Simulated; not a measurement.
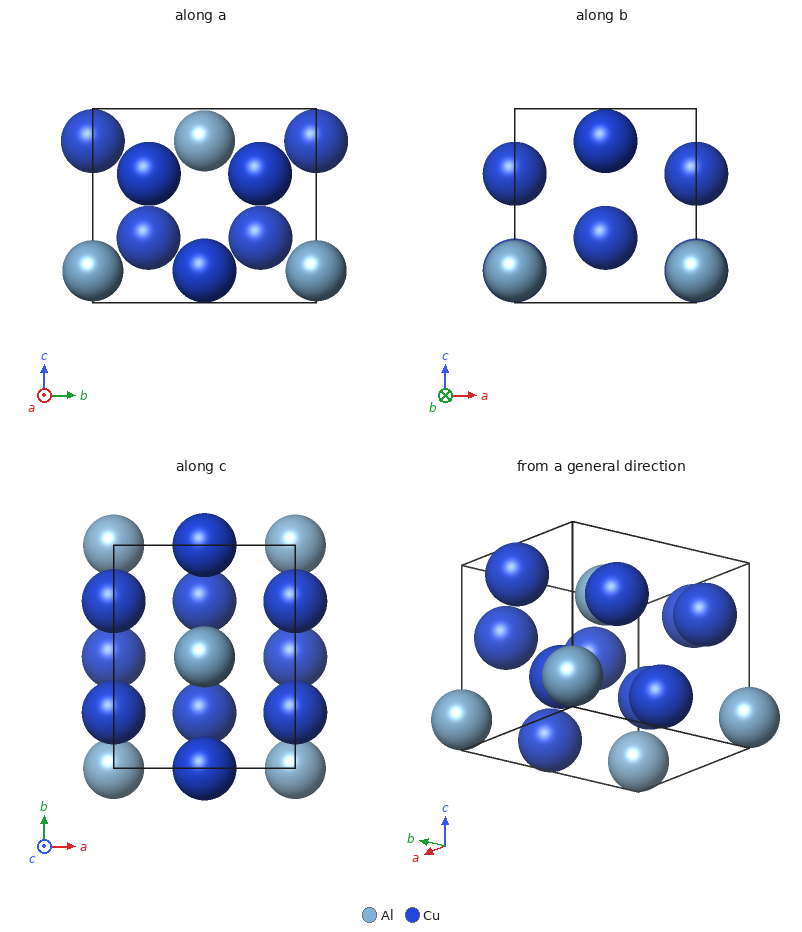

This spheres-only model is shown along the a axis, along the b axis, along the c axis and from a general direction. The parallelepiped is the conventional unit cell.

Cell dimensions are a = 4.236 Å, b = 5.209 Å, c = 4.532 Å, α = 90.00°, β = 90.00°, γ = 90.00°.

### Count the atoms and give the formula.

AlCu$_{3}$. The cell holds 2 Al, 6 Cu, counting shared atoms by their share.

### Identify the space group.

Pmmn (No. 59), with Al on 2a, Cu on 2b and Cu on 4e.

Starting structure: a structure listed in the Materials Project. Earlier steps of the study, as a rule a relaxation of our own, may have changed the cell and positions, so they can lie some per cent off the listed ones. A calculation with the program used it as input.

At this level of theory the run's own cell isn't at rest (stretched, at -5 GPa), so its distances can differ from those at equilibrium, the more so the softer the solid.

Run time: the r2SCAN single point behind this (8 atoms in its input) took 7.1 min of wall time on one thread of Intel Xeon Platinum 8259CL (Skylake/Cascade Lake), with a peak memory of 1.9 GiB. The host was shared, and the program was a development build.
